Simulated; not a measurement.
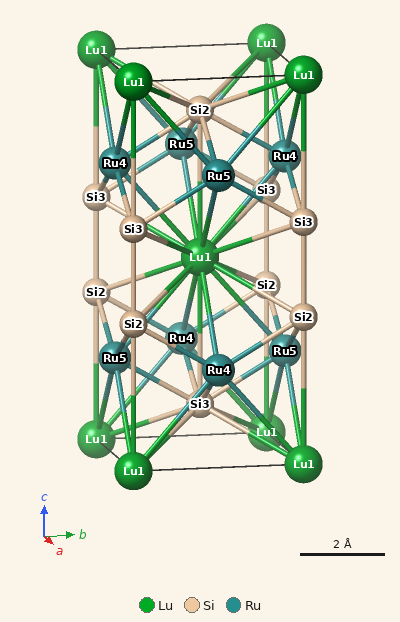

Fig. 1: The input geometry of the first run (ball-and-stick view of the cell 2 times as large as that of the calculation, set on its symmetry axes, seen slightly off an axis; atoms are numbered from 1 in the order of the input).

**Two runs on LuRu₂Si₂**

System: LuRu₂Si₂ (5 atoms in the cell).
Method of the first run: DFT with r2SCAN, PAW plane waves, no spin polarisation.

The structure derives from an entry of the Crystallography Open Database. Text and figures count atoms from 1; the logs count them from 0 in places.

## Input file, the first run
```yaml
crystal:
  lattice:
    - [0.0, 4.177531, 0.0]
    - [4.177531, 0.0, 0.0]
    - [2.088765, 2.088765, -4.756074]
  atoms:
    - { symbol: Lu, position: [0.0, 0.0, 0.0] }
    - { symbol: Si, position: [0.378, 0.378, 0.244] }
    - { symbol: Si, position: [0.622, 0.622, 0.756] }
    - { symbol: Ru, position: [0.75, 0.25, 0.5] }
    - { symbol: Ru, position: [0.25, 0.75, 0.5] }
  symmetry: { tolerance: 0.0003 }
kpoints:
  mp_grid: { grid: [5, 5, 5], shift: [0, 0, 0] }
magnetization:
  spin_polarized: false
scf:
  occupations: { method: cold, width: 0.0643 }
hamiltonian:
  pseudopotentials: { kind: paw }
  xc: r2scan
basis:
  ecutwfc: 500
output:
  forces: true
  stress: true
  eigenvalues: true
```

Command:
```bash
dft run input.yaml --threads 1 --pin off --max-ram 2560MiB --backend cpu --events-out ev --progress --plain --runs-dir out
```

Hardware: 1 thread of Arm Neoverse V1, 24 GiB of memory available, shared host.

## Output, shortened to warnings, some set-up lines, iterations and results (the first run)
```
Basis set: ecut = 500 eV, 2129 PW (Γ), exchange–correlation on 128×128×180 points (64 copies of the dense FFT grid, shifted against one another)
Symmetry: 16 space group operations
k-points: 18 of 125
Initial density: superposition of atomic densities (neutral atoms: chi_scale 0, normalization atom), corrected by the library's trained network
[...]
SCF iter   1: F=—  HF=-27807.693081 eV  |F-HF|=—  |Δ(HF+E_count)|=         —  Δρ=8.72e-3  dr2=6.60e-2  dr2_τ=5.03e-2  ethr=1.77e-3  ⟨swp⟩=6.6  Hψ=3019  notcnv=0
SCF iter   2: F=—  HF=-27807.705392 eV  |F-HF|=—  |Δ(HF+E_count)|=   1.23e-2  S|Δr|=    0.00e0  Δρ=5.50e-3  dr2=2.96e-2  dr2_τ=2.82e-3  ethr=1.02e-4  ⟨swp⟩=3.5  Hψ=1953  …
SCF iter   3: F=—  HF=-27807.699629 eV  |F-HF|=—  |Δ(HF+E_count)|=   5.76e-3  S|Δr|=    0.00e0  Δρ=3.67e-3  dr2=1.32e-2  dr2_τ=4.19e-4  ethr=4.56e-5  ⟨swp⟩=2.0  Hψ=1127  …
SCF iter   4: F=—  HF=-27807.698914 eV  |F-HF|=—  |Δ(HF+E_count)|=   7.15e-4  S|Δr|=    0.00e0  Δρ=1.28e-3  dr2=4.04e-3  dr2_τ=1.93e-4  ethr=2.03e-5  ⟨swp⟩=2.9  Hψ=1497  …
SCF iter   5: F=—  HF=-27807.698604 eV  |F-HF|=—  |Δ(HF+E_count)|=   3.09e-4  S|Δr|=    0.00e0  Δρ=4.50e-4  dr2=2.08e-4  dr2_τ=1.28e-5  ethr=6.22e-6  ⟨swp⟩=2.0  Hψ=827  …
SCF iter   6: F=—  HF=-27807.698650 eV  |F-HF|=—  |Δ(HF+E_count)|=   4.53e-5  S|Δr|=    0.00e0  Δρ=2.11e-4  dr2=8.18e-5  dr2_τ=2.18e-6  ethr=3.20e-7  ⟨swp⟩=2.3  Hψ=1213  …
SCF iter   7: F=—  HF=-27807.698664 eV  |F-HF|=—  |Δ(HF+E_count)|=   1.43e-5  S|Δr|=    0.00e0  Δρ=5.83e-5  dr2=4.41e-6  dr2_τ=4.24e-7  ethr=1.26e-7  ⟨swp⟩=2.0  Hψ=1058  …
SCF iter   8: F=—  HF=-27807.698665 eV  |F-HF|=—  |Δ(HF+E_count)|=   1.26e-6  S|Δr|=    0.00e0  Δρ=2.56e-5  dr2=9.89e-7  dr2_τ=3.37e-8  ethr=6.79e-9  ⟨swp⟩=2.0  Hψ=1241  …
SCF iter   9: F=—  HF=-27807.698666 eV  |F-HF|=—  |Δ(HF+E_count)|=   3.63e-7  S|Δr|=    0.00e0  Δρ=9.08e-6  dr2=1.20e-7  dr2_τ=2.36e-9  ethr=1.52e-9  ⟨swp⟩=2.0  Hψ=1206  …
SCF iter  10: F=-27807.698666 eV  HF=-27807.698666 eV  |F-HF|=4.15e-10  |Δ(HF+E_count)|=   7.57e-8  S|Δr|=    0.00e0  Δρ=2.66e-6  dr2=8.73e-9  dr2_τ=3.25e-10  ethr=1.54e-10  …
SCF 1 converged in 10 iterations: F = -27807.698666 eV  dr2 = 8.73e-9
SCF converged after 10 iterations
Stability not checked: this state was not tested for a lower state beside it, because cold or Methfessel-Paxton smearing, or corrected tetrahedra, fill the levels in a way that the test cannot read (fill_not_monotonic; see scf.lower_state_search)
Free energy (F): -27807.698666 eV
Harris-Foulkes:  -27807.698666 eV  (|F-HF|=4.15e-10)
Internal energy: -27807.701258 eV  (E = F + TS)
E sigma→0 (E₀):  -27807.699530 eV
Entropy (-TS):   0.002592 eV (0.518 meV/atom)
Fermi energy:    15.539193 eV
--- Per-component energies (eV) ---
  E_band       = -250.506813
  E_kinetic    = 1534.410496
  E_local      = -10469.035523  (includes V_loc(G=0)·N_el)
  E_nonlocal   = 1305.306631
  E_hartree    = 4174.953102
  E_xc         = -688.819490
  E_vxc        = -930.392110  (∫ρ·V_xc dr)
  E_paw        = -15380.636783  (= ΣΔE_a)
  E_vpaw       = -98.961404  (= ΣTr[D̂ρ^β])
  E_aug_tail   = 0.000194  (compensation charges beyond the density's cutoff)
  E_vtau       = 58.264818  (kinetic-family band-sum trace: ∫τ·v_τ [+ j·A + Jᵃ·Aᵃ] dr)
  E_ewald      = -8283.782630
  E_core_change = -0.097254  (= ΣΔE_core)
  E_smearing   = 0.002592  (= −TS)
  E_closure    = -0.000000  (closes the sum)
  Σ components = -27807.698666   (vs F -27807.698666, Δ=0.00e0)
--- Forces (eV/Å), atoms counted from 1 ---
  atom   1  Lu     0.00000000    -0.00000000     0.00000000
  atom   2  Si    -0.00000010    -0.00000010    -1.85155670
  atom   3  Si     0.00000010     0.00000010     1.85155670
  atom   4  Ru     0.00000000    -0.00000000    -0.00000000
  atom   5  Ru    -0.00000000     0.00000000    -0.00000000
  max |Σ_I F_I| component: 2.78e-17 eV/Å
--- Stress (GPa, compression-positive) ---
       -8.884619       0.000000       0.000000
        0.000000      -8.884619       0.000000
        0.000000       0.000000      -3.714609
  P = ⅓ Tr σ = -7.1613 GPa (-71.613 kbar)
```

The input of the second run differs as follows (lines with − go, lines with + come):
```diff
-  occupations: { method: cold, width: 0.0643 }
+  occupations: { method: tetrahedron_uncorrected }
```

How does the second run compare with the first run?

The free energy of the second run is 23.8 meV per atom higher, which measures how much it depends on this numerical setting. The pressure goes from −7.16 to −6.65 GPa. The largest force goes from 1.852 to 1.885 eV/Å. The number of SCF iterations is the same.

## Output, shortened to warnings, some set-up lines, iterations and results (the second run)
```
Basis set: ecut = 500 eV, 2129 PW (Γ), exchange–correlation on 128×128×180 points (64 copies of the dense FFT grid, shifted against one another)
Symmetry: 16 space group operations
k-points: 18 of 125
Initial density: superposition of atomic densities (neutral atoms: chi_scale 0, normalization atom), corrected by the library's trained network
[...]
SCF iter   1: F=—  HF=-27807.579851 eV  |F-HF|=—  |Δ(HF+E_count)|=         —  Δρ=9.92e-3  dr2=1.00e-1  dr2_τ=5.14e-2  ethr=1.77e-3  ⟨swp⟩=6.1  Hψ=3044  notcnv=0
SCF iter   2: F=—  HF=-27807.586826 eV  |F-HF|=—  |Δ(HF+E_count)|=   6.97e-3  Δρ=6.00e-3  dr2=3.98e-2  dr2_τ=3.23e-3  ethr=1.54e-4  ⟨swp⟩=3.8  Hψ=1646  notcnv=0  defer=28
SCF iter   3: F=—  HF=-27807.581498 eV  |F-HF|=—  |Δ(HF+E_count)|=   5.33e-3  Δρ=4.02e-3  dr2=1.83e-2  dr2_τ=5.31e-4  ethr=6.12e-5  ⟨swp⟩=3.5  Hψ=1303  notcnv=0  defer=28
SCF iter   4: F=—  HF=-27807.580332 eV  |F-HF|=—  |Δ(HF+E_count)|=   1.17e-3  Δρ=2.04e-3  dr2=1.01e-2  dr2_τ=3.03e-4  ethr=2.82e-5  ⟨swp⟩=2.1  Hψ=1362  notcnv=0  defer=26
SCF iter   5: F=—  HF=-27807.579381 eV  |F-HF|=—  |Δ(HF+E_count)|=   9.51e-4  Δρ=5.61e-4  dr2=5.40e-4  dr2_τ=1.65e-5  ethr=1.55e-5  ⟨swp⟩=2.4  Hψ=1039  notcnv=0  defer=26
SCF iter   6: F=—  HF=-27807.579467 eV  |F-HF|=—  |Δ(HF+E_count)|=   8.61e-5  Δρ=2.96e-4  dr2=1.47e-4  dr2_τ=2.65e-6  ethr=8.30e-7  ⟨swp⟩=3.9  Hψ=1458  notcnv=0  defer=26
SCF iter   7: F=—  HF=-27807.579502 eV  |F-HF|=—  |Δ(HF+E_count)|=   3.46e-5  Δρ=8.24e-5  dr2=7.54e-6  dr2_τ=5.11e-7  ethr=2.26e-7  ⟨swp⟩=3.2  Hψ=1267  notcnv=0  defer=26
SCF iter   8: F=—  HF=-27807.579512 eV  |F-HF|=—  |Δ(HF+E_count)|=   1.07e-5  Δρ=3.75e-5  dr2=2.17e-6  dr2_τ=9.02e-8  ethr=1.16e-8  ⟨swp⟩=2.9  Hψ=1425  notcnv=0  defer=26
SCF iter   9: F=—  HF=-27807.579512 eV  |F-HF|=—  |Δ(HF+E_count)|=   2.05e-7  Δρ=1.60e-5  dr2=2.74e-7  dr2_τ=1.76e-8  ethr=3.34e-9  ⟨swp⟩=3.4  Hψ=1425  notcnv=0  defer=26
SCF iter  10: F=-27807.579513 eV  HF=-27807.579513 eV  |F-HF|=1.57e-9  |Δ(HF+E_count)|=   1.07e-7  Δρ=6.06e-6  dr2=1.98e-8  dr2_τ=7.34e-10  ethr=1.54e-10  ⟨swp⟩=9.3  Hψ=3675  …
SCF 1 converged in 10 iterations: F = -27807.579513 eV  dr2 = 1.98e-8
SCF converged after 10 iterations
Free energy (F): -27807.579513 eV
Harris-Foulkes:  -27807.579513 eV  (|F-HF|=1.57e-9)
Internal energy: -27807.578133 eV  (E = F + TS)
E sigma→0 (E₀):  -27807.579513 eV
Entropy (-TS):   -0.001379 eV (-0.276 meV/atom)
Fermi energy:    15.637704 eV
--- Per-component energies (eV) ---
  E_band       = -250.380857
  E_kinetic    = 1534.549195
  E_local      = -10469.106638  (includes V_loc(G=0)·N_el)
  E_nonlocal   = 1305.420386
  E_hartree    = 4174.959353
  E_xc         = -688.840439
  E_vxc        = -930.405118  (∫ρ·V_xc dr)
  E_paw        = -15380.680299  (= ΣΔE_a)
  E_vpaw       = -99.010680  (= ΣTr[D̂ρ^β])
  E_aug_tail   = 0.000193  (compensation charges beyond the density's cutoff)
  E_vtau       = 58.256600  (kinetic-family band-sum trace: ∫τ·v_τ [+ j·A + Jᵃ·Aᵃ] dr)
  E_ewald      = -8283.782630
  E_core_change = -0.097254  (= ΣΔE_core)
  E_smearing   = -0.001379  (= −TS)
  E_closure    = -0.000000  (closes the sum)
  Σ components = -27807.579513   (vs F -27807.579513, Δ=0.00e0)
--- Forces (eV/Å), atoms counted from 1 ---
  atom   1  Lu     0.00000000     0.00000000     0.00000000
  atom   2  Si    -0.00000010    -0.00000010    -1.88477246
  atom   3  Si     0.00000010     0.00000010     1.88477246
  atom   4  Ru     0.00000000    -0.00000000    -0.00000000
  atom   5  Ru    -0.00000000     0.00000000     0.00000000
  max |Σ_I F_I| component: 2.22e-16 eV/Å
--- Stress (GPa, compression-positive) ---
       -7.625352       0.000000       0.000000
        0.000000      -7.625352       0.000000
        0.000000       0.000000      -4.711629
  P = ⅓ Tr σ = -6.6541 GPa (-66.541 kbar)
```

## The two runs side by side

| quantity | the first run | the second run |
| --- | --- | --- |
| outcome | converged | converged |
| free energy per atom (eV) | −5561.5397 | −5561.5159 |
| pressure (GPa) | −7.16 | −6.65 |
| largest force (eV/Å) | 1.852 | 1.885 |
| SCF iterations | 10 | 10 |
| irreducible k-points | 18 | 18 |
| plane waves at Γ | 2129 | 2129 |
| wall time (shared host) | 13 s | 13 s |

For the second run: The cell is under a tension of 6.7 GPa at this level, so it is not at its equilibrium volume.
